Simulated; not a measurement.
## Electronic structure of MoSe$_{2}$ (slab) in real space

Input file:

```
crystal:
  lattice:
    - [3.2822146839, 0.0, 0.0]
    - [-1.641107342, 2.8424812969, 0.0]
    - [0.0, 0.0, 32.683186911]
  atoms:
    - { symbol: Se, position: [0.3333333333, 0.6666666667, 0.4487373152] }
    - { symbol: Mo, position: [0.0, 0.0, 0.4999881941] }
    - { symbol: Se, position: [0.3333333333, 0.6666666667, 0.5512411578] }
  periodic: [true, true, false]
basis:
  ecutwfc: 420
kpoints:
  mp_grid: { grid: [12, 12, 1] }
  band_path:
    path:
      - [0, 0, 0]
      - [0.5, 0, 0]
      - [0.3333333333333, 0.3333333333333, 0]
      - [0, 0, 0]
    npoints: 16
hamiltonian:
  xc: pbe
  dispersion: d3bj
scf:
  occupations: { method: gaussian, width: 0.02 }
output:
  forces: true
  stress: true
  eigenvalues: true
  populations: true
  dos: { projected: true, de: 0.02, nscf_kmesh: { grid: [24, 24, 1] } }
  bader: true
  write_density: true
  write_potential: true
  elf: true
  volumetric_format: npy
```

Launched as:

```sh
dft run input.yaml --threads 2 --pin off --max-ram 5120MiB --backend cpu --events-out ev --progress --plain --runs-dir out
```

Computed without spin polarisation.

Theory: DFT PBE+D3(BJ), scalar-relativistic, plane waves, PAW.

Core electrons are frozen (PAW), and the valence fields are smoothed inside the atomic spheres.

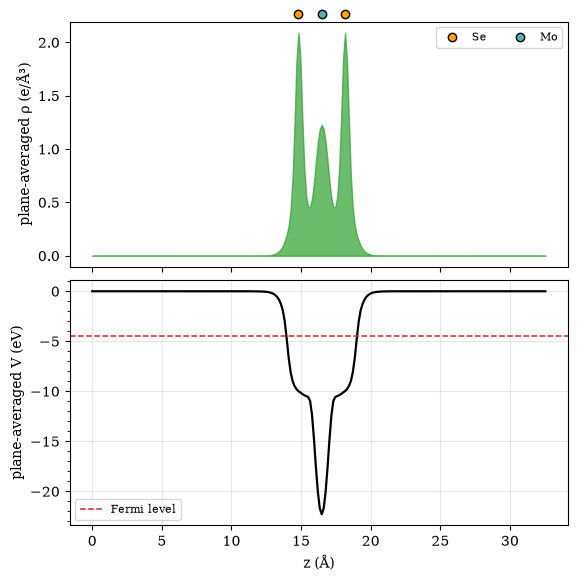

Figure 1. Plane average of the electrostatic potential (local pseudopotential plus Hartree) felt by an electron and of the valence charge density (pseudo) across the slab. Circles mark the heights of the atoms.

Q: How far above the Fermi level of the calculation is the vacuum level?

A: 4.5 eV. The slab has a gap, so where the Fermi level lies in it, or at its edge, is a convention, and this isn't a work function in the metallic sense.

Q: How thick is the slab, and how wide the vacuum?

A: The outermost nuclei are 3.4 Å apart, in 3 atomic planes; the rest of the cell's height, 29.3 Å, is vacuum.

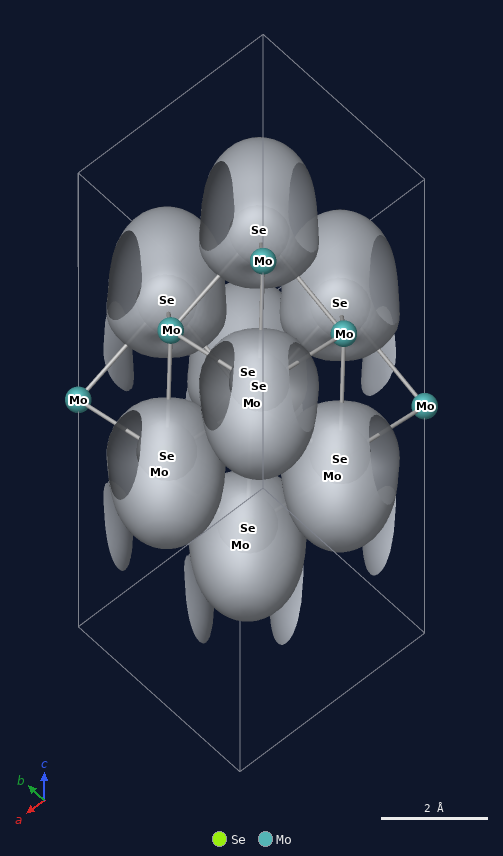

Figure 2. Isosurface of the ELF at 0.65 (grey), seen at an oblique angle. Only the valence region is drawn (cores and ρ < 0.01 e/Å³ removed). Sticks mark near contacts.

Q: Describe the localisation domains.

A: The ELF exceeds this value in two regions wrapped around Se (the valence shell of each), counted in one cell of 3 atoms. Counts are for one cell; the picture repeats the cell along the surface. Profiles from the grid: Mo–Se (2.53 Å): the ELF is about 0.50 at the midpoint.

Q: Which way does charge flow, and how much by Bader's partition?

A: Electrons move from Mo towards Se. Bader charges: Se −0.49 and Mo +0.97 e.

Time and hardware: the PBE+D3(BJ) single point behind this (3 atoms in its input) took 19 s (wall time) on 2 threads of AMD EPYC 9R45 (Zen 5), with a peak memory of 0.81 GiB. The host was shared, so the time is rough. The program was a development build.
